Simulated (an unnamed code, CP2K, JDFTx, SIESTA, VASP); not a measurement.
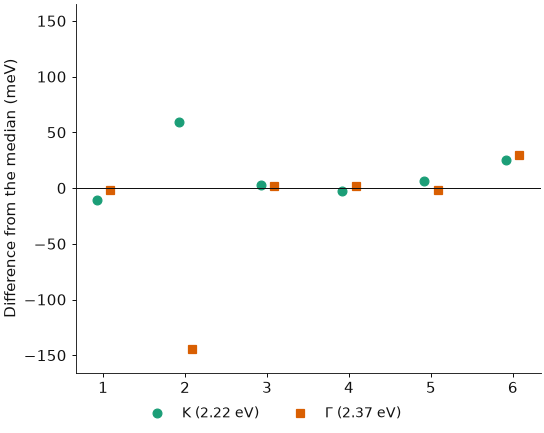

Direct gap at each named k point, for PtS2, space group P1, 3 atoms in the cell, atoms moved at random, drawn with an rms of 0.05 Å; a = 3.54 Å, b = 3.54 Å, c = 5.04 Å, α = 90.00°, β = 90.00°, γ = 120.00°. Six runs by five programs used PBEsol (no spin polarisation, no spin-orbit coupling) on the same cell and 9×9×5 k mesh. The plot shows each result less the median of the plane-wave and all-electron runs, which the legend gives. In reduced coordinates of the cell that was run, K is (0.333, 0.333, 0). The cell is at 5 GPa in the unnamed code. The smallest gap over all k points computed is less than these values: 0.82 eV in the unnamed code, from the valence top at (0.222, −0.222, 0.2) in reduced coordinates to the conduction bottom at K.

### The programs are the unnamed code, unnamed-code LAPW, CP2K, JDFTx, SIESTA and VASP. Which number lies farthest out, and which program is it likely to be?

Number 2, off by −144 meV at Γ; it is SIESTA (local basis). The numbers: 1 JDFTx; 2 SIESTA; 3 unnamed-code LAPW; 4 the unnamed code; 5 VASP; 6 CP2K.

The plane-wave and all-electron programs (unnamed code, VASP, JDFTx and unnamed-code LAPW) agree within 17 meV at these points; their potentials differ as well, also in the shells treated as valence. SIESTA departs by up to −144 meV (at Γ) and CP2K departs by up to +30 meV (at Γ).

| program | kind | valence electrons | K (eV) | Γ (eV) |
| --- | --- | --- | --- | --- |
| JDFTx | plane waves | 30 | 2.213 | 2.369 |
| SIESTA | local basis | 30 | 2.283 | 2.227 |
| unnamed-code LAPW | all-electron | – | 2.226 | 2.373 |
| unnamed code | plane waves | 30 | 2.221 | 2.373 |
| VASP | plane waves | 22 | 2.230 | 2.369 |
| CP2K | local basis | 30 | 2.249 | 2.401 |

Settings. PseudoDojo-SR-PBEsol-0.4.1-standard with smoothed tails, 1143 eV cutoff, Fermi-Dirac smearing of 0.05 eV (JDFTx 1.7.0 (patched build)). PseudoDojo 0.4 standard (PBEsol files), Fermi-Dirac smearing of 0.05 eV (SIESTA 5.4.2). all-electron LAPW, Fermi-Dirac smearing of 0.05 eV (unnamed code). Unnamed-code PAW, 420 eV cutoff, Fermi-Dirac smearing of 0.05 eV (unnamed code). VASP PAW PBE potentials, release 64 (Pt, S), 520 eV cutoff, Fermi-Dirac smearing of 0.05 eV (VASP). POTENTIAL_UZH Pt GTH-PBE-q18, S GTH-PBE-q6; TZVP-MOLOPT-PBE-GTH basis, Fermi-Dirac smearing of 0.05 eV (CP2K 2026.2).

Spin-orbit coupling is left out, which matters for Pt. LDA, GGA and most meta-GGA functionals understate gaps. The unnamed code and VASP: the PAW data sets were made with another functional. SIESTA and CP2K: the basis of atomic orbitals isn't converged, which shifts gaps and empty levels. CP2K: the potentials were made for another functional.

Wall times with 3 atoms in the input: PBEsol single point in the unnamed code (2 runs), 14 s to 2.2 min each on 1 to 2 threads. They ran on various Arm Neoverse and Intel Xeon processors. The times give a sense of scale. The hosts were shared, and the unnamed code was a development build.
